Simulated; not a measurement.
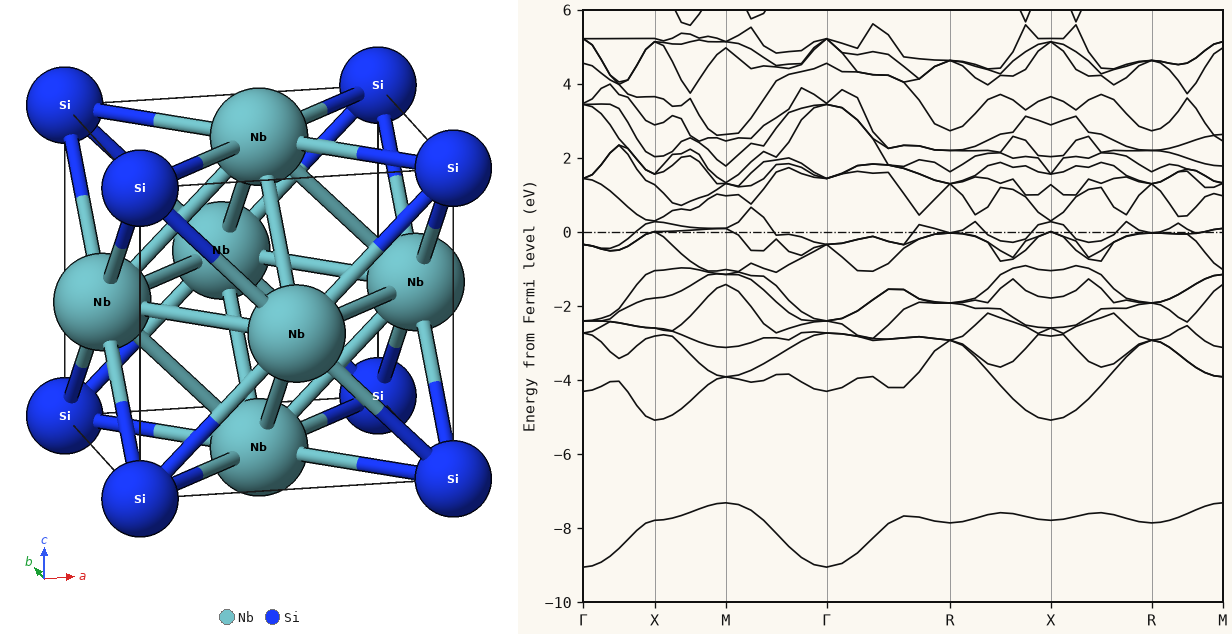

Band structure, beside the structure. Energies are counted from the Fermi level. The path runs straight from each named point to the next.

System: Nb₃Si, space group Pm-3m, 4 atoms in the cell.

```xyz
4
Lattice="4.2200 0.0000 0.0000 0.0000 4.2200 0.0000 0.0000 0.0000 4.2200" Properties=species:S:1:pos:R:3 pbc="T T T"
Nb    0.0000    2.1100    2.1100
Nb    2.1100    0.0000    2.1100
Nb    2.1100    2.1100    0.0000
Si    0.0000    0.0000    0.0000
```

Method: DFT, PBE, all-electron PAW with datasets made for the crystal, scalar-relativistic, no spin polarisation, 8×8×8 k mesh, Fermi-Dirac smearing of 0.05 eV.

> Does this material conduct, going by its bands?

A metal: bands cross the Fermi level along this path.

The cell is at −15 GPa in this functional.

Run time: the run behind this (4 atoms in its input) took 21 s (wall time) on one thread (processor not recorded). The program was a development build.
